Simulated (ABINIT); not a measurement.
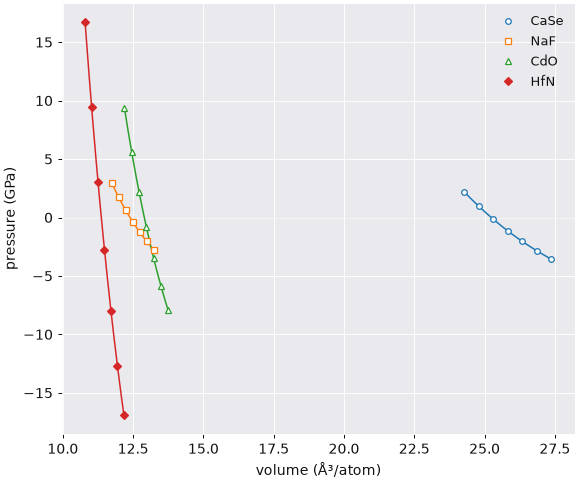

The figure shows the pressure against volume, with one curve for each compound, for CaSe, CdO, HfN and NaF (all in space group Fm-3m (No. 225)).

Calculation (ABINIT 10.8.3): plane-wave DFT, no spin polarisation; energies at scaled volumes of the given cell, shape and fractions fixed, counted from the fit's minimum, third-order Birch-Murnaghan fit. Level: PBEsol.

occupations Fermi–Dirac; smearing width 0.05 eV; potentials PseudoDojo NC SR PBEsol v0.4.1 standard.

Settings that differ: CaSe: wave cutoff 1170 eV, k mesh 8×8×8; NaF: wave cutoff 1200 eV, k mesh 10×10×10; CdO: wave cutoff 1390 eV, k mesh 10×10×10; HfN: wave cutoff 1140 eV, k mesh 10×10×10.

**Order the curves by fitted equilibrium volume, smallest first.**

HfN 11.370, NaF 12.390, CdO 12.905, CaSe 25.242 Å³/atom.

**For CaSe: how does the pressure vary with volume?**

It falls from 2.19 GPa at volume 24.28 Å³/atom to −3.58 GPa at 27.38 Å³/atom, and changes sign near 25.24 Å³/atom.

Limits of the calculation: pressures at fixed basis lie under the slope of the energies.

The computed values:

CaSe:
```
volume (Å³/atom)  pressure (GPa)
           24.28            2.19
           24.80            0.96
           25.31           -0.15
           25.83           -1.15
           26.35           -2.05
           26.86           -2.85
           27.38           -3.58
```

NaF:
```
volume (Å³/atom)  pressure (GPa)
           11.74            2.97
           11.99            1.73
           12.24            0.62
           12.49           -0.37
           12.74           -1.26
           12.99           -2.05
           13.24           -2.76
```

CdO:
```
volume (Å³/atom)  pressure (GPa)
           12.19            9.37
           12.45            5.58
           12.71            2.21
           12.97           -0.79
           13.23           -3.47
           13.49           -5.84
           13.75           -7.95
```

HfN:
```
volume (Å³/atom)  pressure (GPa)
           10.79           16.69
           11.02            9.49
           11.25            3.03
           11.48           -2.77
           11.71           -7.98
           11.94          -12.67
           12.17          -16.88
```

Run times: 4 timed runs behind this (PBEsol equation of state; inputs of 2 atoms) needed 91 s to 2.4 min of wall time each, on 1 to 4 threads or MPI ranks of various AMD EPYC and Intel Xeon processors. Launch command of the longest: `abinit run.abi > log 2>&1`. The hosts were shared, so the times are rough.
